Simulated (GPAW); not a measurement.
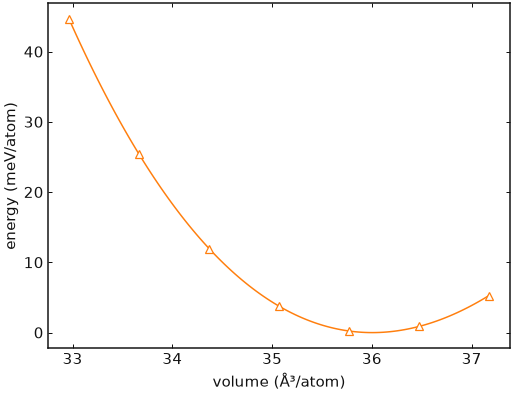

The picture above shows the energy against volume for Bi, space group R-3m (No. 166).

Starting cell:
```
CELL_PARAMETERS angstrom
2.26750 1.30914 3.93800
-2.26750 1.30914 3.93800
0.00000 -2.61828 3.93800
ATOMIC_POSITIONS crystal
Bi 0.76600 0.76600 0.76600
Bi 0.23400 0.23400 0.23400
```

Computed with GPAW 26.7.0: PAW DFT in plane waves, on a grid or in atomic orbitals, no spin polarisation; energies at scaled volumes of the given cell, shape and fractions fixed, counted from the fit's minimum, third-order Birch-Murnaghan fit. Level: r2SCAN.

- k mesh: 6×6×6
- occupations: Fermi–Dirac
- smearing width: 0.05 eV
- potentials: GPAW PAW data sets (gpaw data 1.2.1)
- wave cutoff: 600 eV
- program settings: basis pw

This calculation gives: equilibrium volume 36.00 Å³/atom and bulk modulus 47.3 GPa.

Now the level changes from r2SCAN to LDA. What happens?

The equilibrium volume falls from 36.00 to 33.94 Å³/atom (−5.7 %) and the bulk modulus rises from 47.3 to 53.4 GPa (+13 %).

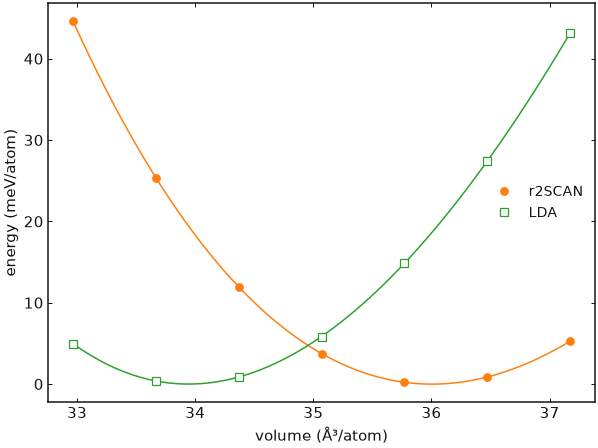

The two results together.

For r2SCAN, limits of the calculation: spin-orbit coupling left out, heavy elements; the atomic fractions, and in a volume scan the shape, are frozen while scaling, which makes layered, chain and framework solids too stiff.

For LDA, limits of the calculation: spin-orbit coupling left out, heavy elements; the atomic fractions, and in a volume scan the shape, are frozen while scaling, which makes layered, chain and framework solids too stiff.

V0 and the bulk modulus come from third-order Birch–Murnaghan fits.

Wall times with 2 atoms in the input: LDA equation of state, 4.5 min on one thread of Arm Neoverse V1; r2SCAN equation of state, 4.5 min on 4 MPI ranks of Intel Xeon Platinum 8375C (Ice Lake). The times give a sense of scale, and aren't a controlled comparison. The hosts were shared with other jobs.
